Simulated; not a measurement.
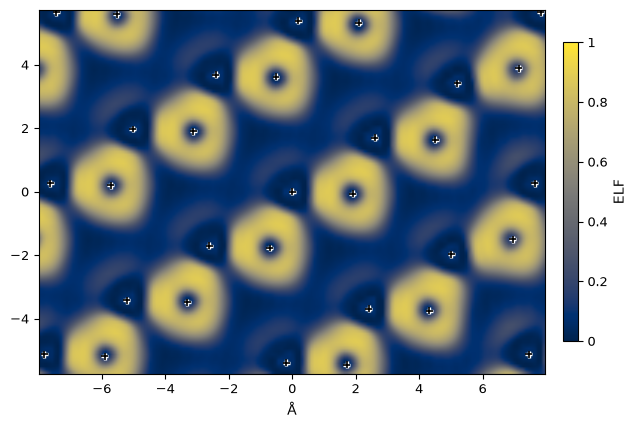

The electron localisation function on a plane through atoms (crosses mark nuclei in the plane).

Computed with an electronic-structure code, DFT PBE, scalar-relativistic, plane waves, PAW.

Candidates:
A. Si16C17 (cell charge +3, with a compensating background) (cell with a defect), a = 6.19 Å, b = 6.19 Å, c = 10.13 Å, α = 90.00°, β = 90.00°, γ = 120.00°. The program warned that a starting moment wasn't kept; spin-polarised, but the moments vanished.
B. AlN, a = 3.11 Å, b = 3.11 Å, c = 15.27 Å, α = 88.83°, β = 87.66°, γ = 60.00°. Space group P1; a cell that goes back to a database of computed crystals (as listed there, or changed since), not necessarily the ambient phase; not relaxed (largest force 1.1 eV/Å).
C. Si2Ni, a = 5.45 Å, b = 5.45 Å, c = 5.45 Å, α = 90.00°, β = 90.00°, γ = 90.00°. Space group Fm-3m; computed without spin polarisation.

**Which system is this?**

Candidate B: AlN on the (11̄0) plane of the conventional cell, which holds Al and N. Al–N (1.91 Å): the ELF peaks at about 0.90 in the valence shell of N, 0.8 Å from its nucleus, and is about 0.85 at the midpoint. Al–N (2.01 Å): the ELF peaks at about 0.90 in the valence shell of N, 0.8 Å from its nucleus, and is about 0.85 at the midpoint.

Wall-clock times: PBE single point (2 runs, 6 to 12 atoms), 7.4 to 16 s each on 2 threads of Arm Neoverse V2; PBE relaxation (33 atoms), 2.2 min on 4 threads of Arm Neoverse V1. The times give a sense of scale, and aren't a controlled comparison. The hosts were shared with other jobs. The program was a development build.
